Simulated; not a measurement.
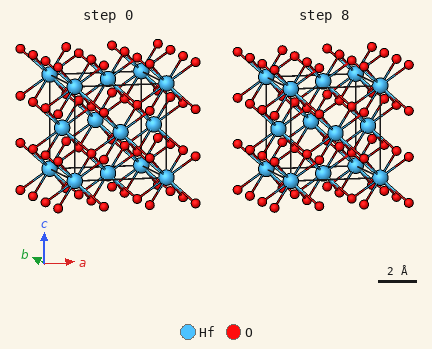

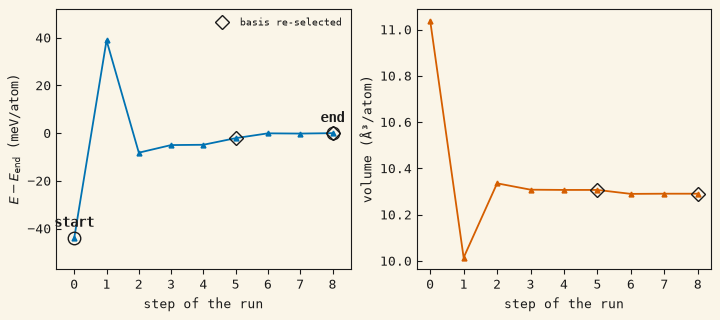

First and last geometry of a relaxation of solid HfO2 (set up in Fm-3m), with the history of the run. The picture is a ball-and-stick view of the conventional cell (4 times the calculation's cell), seen slightly off an axis. Lengths and directions refer to the drawn axes.

Case: relaxed at 20 GPa.

Computed with DFT PBE, scalar-relativistic, plane waves, PAW. Settings: plane-wave cutoff 420 eV; k-point mesh 8 × 8 × 8; occupations fixed; target pressure 20 GPa; no spin polarisation; cell and atoms relaxed; force threshold 0.001 eV/Å; at most 60 steps.

Question: Read the history and describe the run.

Answer: It converged. The atoms keep their places relative to the cell (all moves are under 0.005 Å). The drawn cell changes as follows: a = b = c 5.098 → 4.980 Å (−2.3 %); the volume changes by −6.8 %. Some distances before and after: Hf–O 2.207 → 2.156 Å. The space group stays Fm-3m (No. 225). Over 6 accepted moves (8 points after the start) the energy rises by 43.9 meV per atom. With the target pressure of 20 GPa, the enthalpy E + pV changes by −49.5 meV per atom. All forces vanish by symmetry, so only the cell relaxes. The pressure goes from −0.01 to 19.99 GPa. The SCF was repeated twice at an unchanged geometry on a basis and grid sized afresh for the cell, which shifted the energy by 2.8 meV per atom at most.

Timing: the PBE cell relaxation behind this (3 atoms in its input) took 25 s of wall time on one thread of Intel Xeon at 2.5 GHz (Skylake/Cascade Lake), with a peak memory of 0.34 GiB. Command: `dft run input.yaml --threads 1 --pin off --max-ram 3072MiB --backend cpu --events-out ev --progress --plain --runs-dir out`. The host was shared, so the time is rough. The program was a development build.
